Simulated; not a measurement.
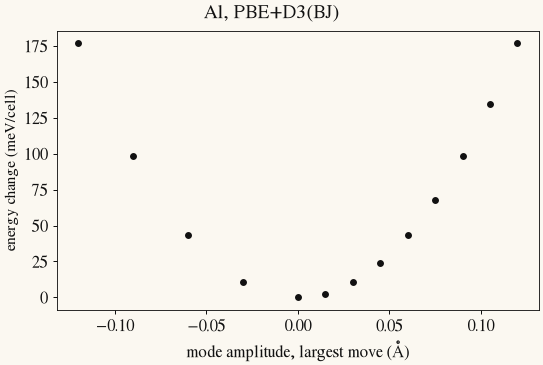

Caption: Energy change against mode amplitude for Al, space group Fm-3m (No. 225).

The points at mode amplitude −0.09, −0.03, 0.06 and 0.12 follow from computed ones by symmetry.

The energy rises on both sides of the starting structure, which is therefore the lowest of these points. The energy change is 176.9 meV/cell at mode amplitude −0.120 Å and 176.9 meV/cell at 0.120 Å; the lowest computed point is at mode amplitude 0.000 Å (0.0 meV/cell), in a single well. The harmonic force constant k (E = k x²/2 near the start) is 23.8 eV/Å². The phonon wavenumber is 347 cm⁻¹.

Calculation: a normal mode of the cell frozen into a crystal at growing amplitude, by plane-wave density functional theory with PAW datasets, free energies less that of the undisturbed cell; scalar-relativistic. Level: PBE with D3(BJ), no spin polarisation.

```json
{"setting": "wave cutoff", "value": "420 eV"}
{"setting": "k mesh", "value": "24×24×24"}
{"setting": "occupations", "value": "Gaussian"}
{"setting": "smearing width", "value": "0.15 eV"}
{"setting": "k shift", "value": "(0, 0, 0) (mesh steps)"}
{"setting": "start", "value": "relaxed"}
```

Starting cell:
```
CELL_PARAMETERS angstrom
0.00000 -1.99136 -1.99136
-1.99136 0.00000 -1.99136
1.99136 1.99136 -3.98273
ATOMIC_POSITIONS crystal
Al 0.50000 0.50000 0.50000
Al 0.00000 0.00000 0.00000
```

Displacement pattern for amplitude 1 (x, y, z for each atom, in the order of the cell):
```
atom      x      y      z
 Al1   0.58   0.58  -0.58
 Al2  -0.58  -0.58   0.58
```

Cost: 9 of the runs behind this (PBE+D3(BJ) single point; inputs of 2 atoms) needed 13 to 22 s of wall time each (median 15 s), on 2 threads of Intel Xeon at 2.7 GHz. Launch command: `dft run input.yaml --threads 2 --pin off --max-ram 5120MiB --backend cpu --events-out ev --progress --plain --runs-dir out`. The hosts were shared, so the times are rough. The program was a development build.
